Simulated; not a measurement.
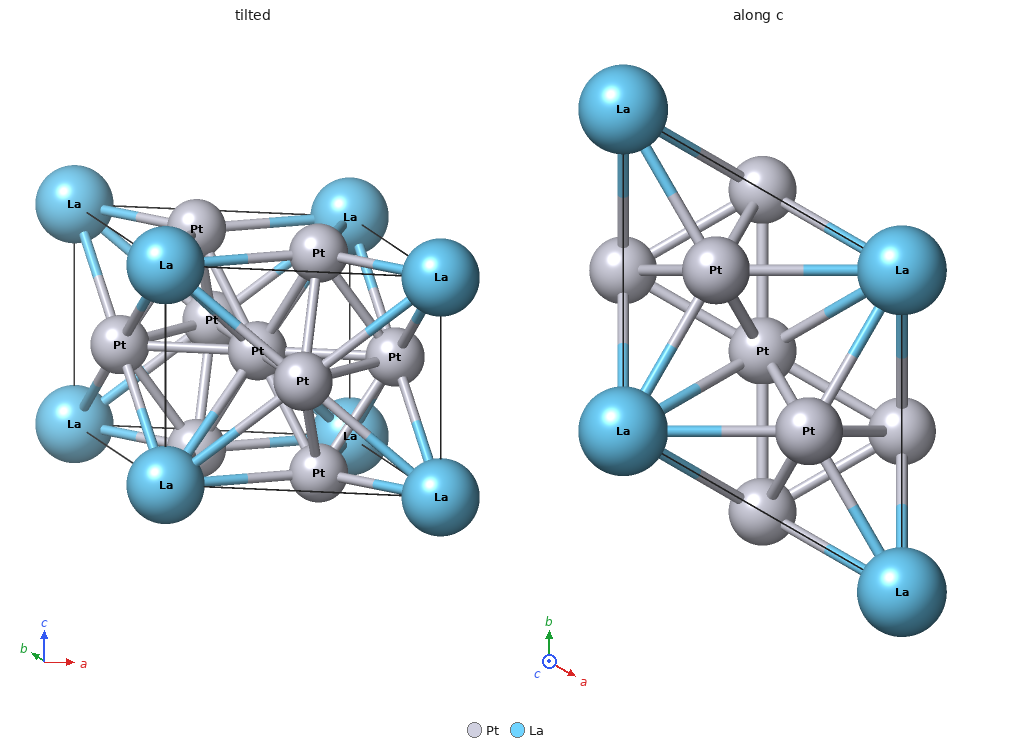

The crystal in a ball-and-stick representation, seen slightly off an axis and along the c axis. The frame is the conventional unit cell; atoms at its boundary are shown with their periodic copies. Cell: a = 5.436 Å, b = 5.436 Å, c = 4.380 Å, α = 90.00°, β = 90.00°, γ = 120.00°.

What can be read from this drawing?

It has the composition LaPt$_{5}$. Space group P6/mmm (No. 191), lattice primitive hexagonal. It belongs to the family called CaCu₅ type. Content of the cell: 1 La, 5 Pt (Z = 1). La is linked to 18 Pt at about 3.1 to 3.5 Å. The bonds build a three-dimensional framework.

Its origin is a structure as deposited in the Crystallography Open Database, scaled to 98.0 % of the listed volume. Cell shown after relaxation with the program, DFT, PAW plane waves, r2SCAN.

Run time: the run behind this (6 atoms in its input) took 71 s of wall time on 2 threads of Arm Neoverse V2, with a peak memory of 0.77 GiB. The host was shared, so the time is rough. The program was a development build.
